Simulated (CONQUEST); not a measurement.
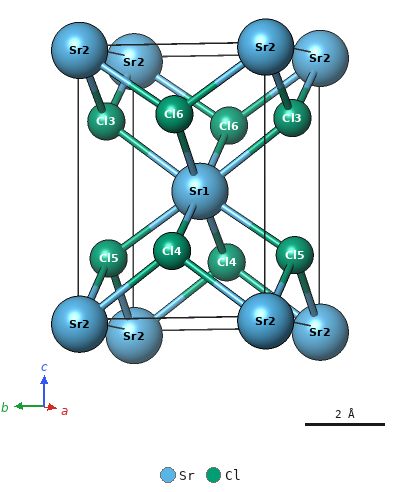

The structure (ball-and-stick view of the cell of the calculation, seen at an oblique angle; atoms are numbered from 1 in the order of the input). Near neighbours in the crystal (not all of them lie inside the picture): Sr has 8 Cl at 2.93 to 3.10 Å; Cl has 4 Sr at 2.93 to 3.10 Å.

## SrCl2: density-of-states run

SrCl2 (P1, 6 atoms in the cell), computed with Kohn-Sham DFT of a periodic cell, PBE, PseudoDojo NC PBE, no spin polarisation (CONQUEST 1.3).

The structure derives from an entry of the Crystallography Open Database. It belongs to a series of runs on one base structure; here: atoms moved at random by about 0.1 A.

The input
```
IO.Title SrCl2
IO.Coordinates coords.dat
IO.FractionalAtomicCoords T
IO.Iprint 2
IO.Iprint_init 1
General.NumberOfSpecies 2
General.PseudopotentialType hamann
AtomMove.TypeOfRun static
AtomMove.FullStress T
Grid.GridCutoff 100
DM.SolutionMethod diagon
Diag.MPMesh T
Diag.GammaCentred T
Diag.MPMeshX 4
Diag.MPMeshY 4
Diag.MPMeshZ 3
Diag.kT 0.00099223
minE.SCTolerance 1e-6
SC.MaxIters 100
IO.AtomChargeOutput T
IO.writeDOS T
IO.write_proj_DOS T
IO.DumpChargeDensity T
IO.DumpTotPot T
%block ChemicalSpeciesLabel
1 87.620 Sr
2 35.450 Cl
%endblock
```

Hardware: 1 thread of Intel Xeon (Granite Rapids), 16 GiB of memory available, shared host.

Command:
```bash
Conquest, then PostProcessCQ with the Process lines added to Conquest_input
```

Log
```
Simulation cell dimensions:     9.3225 a0 x     9.3225 a0 x    13.1841 a0

      Atomic coordinates (a0)
         Atom         X         Y         Z  Species
            1    4.4705    4.5455    6.3536        1
            2    9.1318    9.2068   12.9456        1
            3    4.5700    9.2672    9.8064        2
            4    9.2313    4.6059    3.2144        2
            5    4.5295    9.1382    3.2033        2
            6    9.1908    4.4769    9.7954        2

         Monkhorst-Pack mesh:   4 x   4 x   3 gamma-centred
        This calculation includes non-local pseudopotentials,
         with a maximum core radius of     10.09830799

    Job title: SrCl2
    Job to be run: static calculation

    Ground state search:
      Support functions represented with PAO basis
      1:1 PAO to SF mapping
      Non-spin-polarised electrons
      Solving for the K matrix using diagonalisation
      Using Fermi-Dirac smearing

    Integration grid size:     48 x   48 x   60

    Integration grid spacing:  0.194 a0 x 0.194 a0 x 0.220 a0

    Number of species:  2
    --------------------------------------------------------
    |   #  mass (au)  Charge (e)  SF Rad (a0)  NSF  Label  |
    --------------------------------------------------------
    |   1     87.620      10.000       10.328    6  Sr     |
    |   2     35.450       7.000        5.933    8  Cl     |
    --------------------------------------------------------
          SCF tolerance:                 0.00000100
          SCF iterations:               100

    The functional used will be GGA PBE96

           radial cut-off to be used is taken to be max PAO cut-off radius for this species:   10.098308

           greatest ang. mom. for making density from PAOs:  1

           radial cut-off to be used is taken to be max PAO cut-off radius for this species:    5.590663

           greatest ang. mom. for making density from PAOs:  1
    Minimum blocs/proc is     2160. Maximum blocs/proc is     2160
    set_atom_dens: In set_atomic_density, electrons :      48.000000000000
 matrix_size & matrix_size_padH =           44          44

    Screened ion int: energy:     -97.283436388941 Ha

    new_SC_potl: Starting.  Tolerance:  0.10000E-05

    PulayMixSC: Starting Pulay mixing, A_up =  0.500 A_dn =  0.500
    PulayMixSC: Spin non-polarised calculation.
          Harris-Foulkes Energy            :      -134.495861405516507 Ha
          (TS=0 as O(N) or entropic contribution is negligible)
          DFT Total Energy                 :      -134.431214368237988 Ha
          Total number of electrons        :        48.000000000000057
    PulayMixSC: Pulay iteration     1 residual:              0.21249E-02
          Harris-Foulkes Energy            :      -134.460580269271560 Ha
          (TS=0 as O(N) or entropic contribution is negligible)
          DFT Total Energy                 :      -134.462458922567237 Ha
          Total number of electrons        :        48.000017748629055
    PulayMixSC: Pulay iteration     2 residual:              0.79612E-03
          Harris-Foulkes Energy            :      -134.462213026548739 Ha
          (TS=0 as O(N) or entropic contribution is negligible)
          DFT Total Energy                 :      -134.462837757676539 Ha
          Total number of electrons        :        48.000028101160161
    PulayMixSC: Pulay iteration     3 residual:              0.43821E-03
          Harris-Foulkes Energy            :      -134.462865760385597 Ha
          (TS=0 as O(N) or entropic contribution is negligible)
          DFT Total Energy                 :      -134.462864482790678 Ha
          Total number of electrons        :        48.000038291225565
    PulayMixSC: Pulay iteration     4 residual:              0.11262E-04
          Harris-Foulkes Energy            :      -134.462864761328888 Ha
          (TS=0 as O(N) or entropic contribution is negligible)
          DFT Total Energy                 :      -134.462864610081056 Ha
          Total number of electrons        :        48.000038182619079
    PulayMixSC: Pulay iteration     5 residual:              0.36691E-05
          Harris-Foulkes Energy            :      -134.462864677794130 Ha
          (TS=0 as O(N) or entropic contribution is negligible)
          DFT Total Energy                 :      -134.462864677654693 Ha
          Total number of electrons        :        48.000038177941079
    PulayMixSC: Pulay iteration     6 residual:              0.97005E-07
    PulayMixSC: Reached SCF tolerance of  0.97005E-07 after      6 iterations
      | Number of electrons      =        48.000038
      |* band energy as 2Tr[K.H] =       -29.939939939180963 Ha
      |  screened ion-ion energy =       -97.283436388940515 Ha
      |  Ha correction           =        -0.727277344721818 Ha
      |  XC correction           =        -6.512212753885168 Ha
      |* Harris-Foulkes energy   =      -134.462864677794130 Ha
      |* DFT total energy        =      -134.462864677654693 Ha
      |  estimated accuracy      =        -0.000000000139437 Ha
    get_E_and_F: Change in energy during last step of electronic optimisation:  0.83535E-07

    BIBLIOGRAPHY: Please consider citing the following references in the conquest.bib file

    CONQUEST:         Bowler2002pt, Miyazaki2004, Nakata2020
    Basis:            Bowler2019
    DM:               Bowler:2006xr
    Pseudopotentials: Hamann2013, Bowler2019
    XC functional:    Perdew1996
```

File coords.dat
```
    9.3225327515     0.0000000000     0.0000000000
    0.0000000000     9.3225327515     0.0000000000
    0.0000000000     0.0000000000    13.1840522537
6
  0.4795420000   0.4875860000   0.4819140000 1 T T T
  0.9795420000   0.9875860000   0.9819140000 1 T T T
  0.4902120000   0.9940610000   0.7438080000 2 T T T
  0.9902120000   0.4940610000   0.2438080000 2 T T T
  0.4858685000   0.9802225000   0.2429715000 2 T T T
  0.9858685000   0.4802225000   0.7429715000 2 T T T
```

File PostProcessCQ.log
```
CONQUEST charge density conversion and STM image simulation

D. R. Bowler (UCL) and A. Nakata (NIMS)

  Creating projected density of states (pDOS); also generating DOS

  Calculating density of states (DOS)
    Reading k-points from eigenvalues file, not setting from input file
    Fermi level:     -0.15378 Ha   (=    -4.185 eV)
  Reading bands between   -0.100E+13Ha and    0.100E+13Ha
  Bands     1 to    44 were written out by CONQUEST
  DOS lower limit set by user:     -0.75380 Ha
  DOS upper limit set by user:      0.24620 Ha
  Sigma set by user:     0.002000 Ha
  Dividing DOS into   401 bins of width     0.002540 Ha
 iDOS_low is    7.9999999975999749
  DOS between      -0.762 Ha and Ef integrates to       32.000 electrons
  DOS between      -0.762 Ha and       0.254 Ha integrates to       36.000 electrons

  Calculating projected density of states (DOS)
    Resolving in l
    Producing pDOS for all atoms in cell
  Opening block file: hilbert_make_blk.dat
  Original run on        1 processors
  Results of integrating pDOS between      -0.762 and       0.254 Ha (electrons per atom).
       Atom       Total        l=0        l=1        l=2
          1       0.449      0.314      0.135
          2       0.449      0.314      0.135
          3       7.776      1.929      5.847
          4       7.776      1.929      5.847
          5       7.776      1.929      5.847
          6       7.776      1.929      5.847
  Integrated pDOS:      32.000 electrons
```

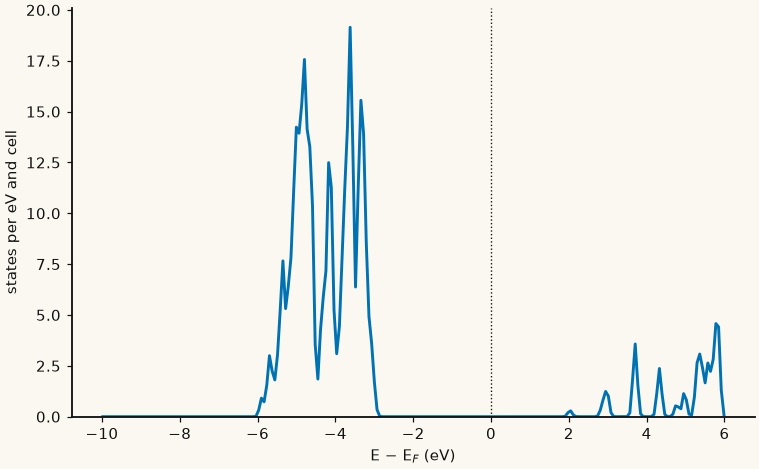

Density of states from the levels on the mesh of the run, whose fine structure reflects that mesh, with energies from the Fermi level of the run. At the top of the window the curve may fall because the computed bands end.

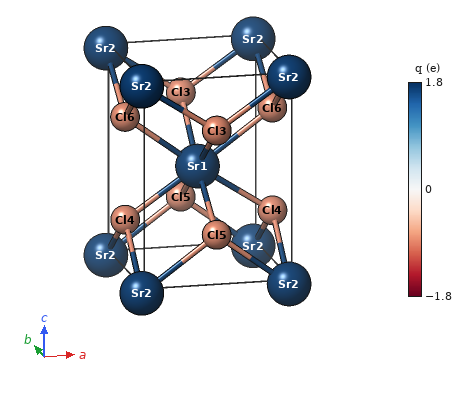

Mulliken charges, as the colour of each atom (ball-and-stick view of the cell of the calculation, seen slightly off an axis; atoms are numbered from 1 in the order of the input). By element: Sr +1.69 and Cl −0.84 e.

Key numbers

```json
{"quantity": "outcome", "value": "converged"}
{"quantity": "space group (tolerance 0.01 Å)", "value": "P1 (1)"}
{"quantity": "electrons treated", "value": "48"}
{"quantity": "free energy", "value": "−3658.9209 eV"}
{"quantity": "Fermi energy of the self-consistent step", "value": "−4.185 eV"}
{"quantity": "gap on the k-point mesh", "value": "5.04 eV"}
{"quantity": "wall time", "value": "9 s"}
{"quantity": "peak memory", "value": "0.36 GiB"}
```

Remarks

Points of doubt noted for this run: small atomic basis.
